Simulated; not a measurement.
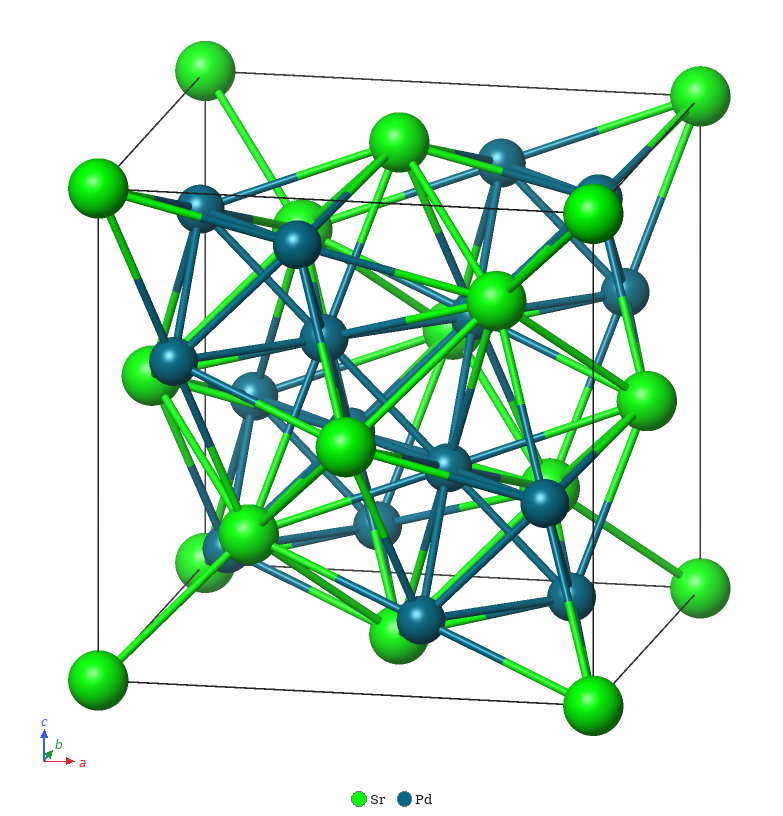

The crystal in a ball-and-stick representation, seen slightly off an axis. The edges of the conventional unit cell are marked. Cell: a = 7.93 Å, b = 7.93 Å, c = 7.93 Å, α = 90.00°, β = 90.00°, γ = 90.00°.

Its origin is a structure as deposited in the Crystallography Open Database. Earlier steps of the study may have refined or changed the cell and positions. A calculation with the program used it as input.

Q: What can be read from this drawing?

A: The material is SrPd2. Space group: Fd-3m (No. 227). Lattice: face-centred cubic. In terms of structure types, this is cubic Laves phase (C15, MgCu₂ type). With Z = 8, the cell contains 8 Sr, 16 Pd. The neighbours of Sr are twelve Pd and four Sr (about 3.3 Å to Pd, 3.4 Å to Sr). About every Pd there are six Sr and six Pd (about 3.3 Å to Sr, 2.8 Å to Pd). The bonds build a three-dimensional framework.

Results below were computed with an electronic-structure code, DFT PBE, scalar-relativistic, plane waves, PAW; the settings were cutoff 420 eV, k-points about 0.17 Å⁻¹ apart, Gaussian smearing of 0.1 eV, no spin polarisation.

Q: Does it come out as a metal, or with a gap?

A: No gap: in this calculation bands cross the Fermi level.

Q: How are the electrons shared out in a Bader analysis?

A: Sr +1.28 e; Pd -0.64 e.

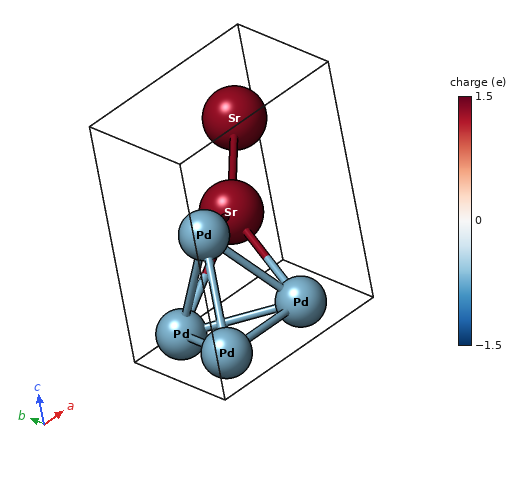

The atoms coloured by those charges. The run's cell of 6 atoms is drawn, so axes and origin can differ from the first picture.

Q: Does this geometry sit at a stationary point of the energy?

A: Yes. All forces vanish to within 0.01 eV/Å. The pressure is 0.0 GPa, close to zero.

Cost: a run of the PBE single point behind this (6 atoms in its input) took 79 s (wall time) on one thread of Arm Neoverse V1. Command: `dft run input.yaml --threads 1 --pin off --max-ram 2560MiB --backend cpu --events-out ev --progress --plain --runs-dir out`. The host was shared, and the program was a development build.
